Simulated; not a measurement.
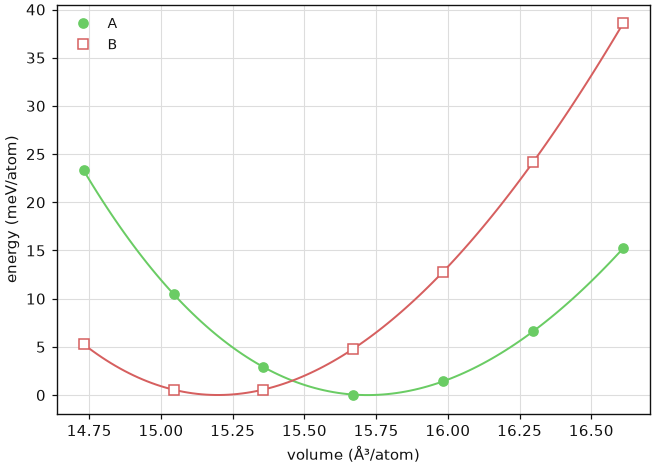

The figure compares two calculations of the energy against volume, each curve from its own zero. The first is for Al₂Cu, space group I4/mmm (No. 139).

The cell holds 3 atoms.

Method: plane-wave DFT, no spin polarisation; energies at scaled volumes of the given cell, shape and fractions fixed, counted from the fit's minimum, third-order Birch-Murnaghan fit. Level: r2SCAN.

```json
{"setting": "k mesh", "value": "9×9×9"}
{"setting": "occupations", "value": "Fermi–Dirac"}
{"setting": "smearing width", "value": "0.05 eV"}
{"setting": "potentials", "value": "built-in PAW"}
{"setting": "wave cutoff", "value": "500 eV"}
{"setting": "density cutoff", "value": "2000 eV"}
```

In the second, the level changes from r2SCAN to LDA. The second calculation uses wave cutoff 420.0 eV.

Which of A and B is the second calculation, and what did the change do?

B. The equilibrium volume falls from 15.72 to 15.20 Å³/atom (−3.3 %) and the bulk modulus rises from 107 to 111 GPa (+3.7 %).

For both, limits of the calculation: the atomic fractions, and in a volume scan the shape, are frozen while scaling, which makes layered, chain and framework solids too stiff.

V0 and the bulk modulus come from third-order Birch–Murnaghan fits.

Wall-clock times with 3 atoms in the input: LDA single point (7 runs), 1.9 to 3.4 s each; r2SCAN single point (7 runs), 5 to 7.3 s each; LDA equation of state, 18 s; r2SCAN equation of state, 42 s. They ran on 2 threads of Arm Neoverse V1. Each time covers all that its run computed. The hosts were shared with other jobs. The program was a development build.
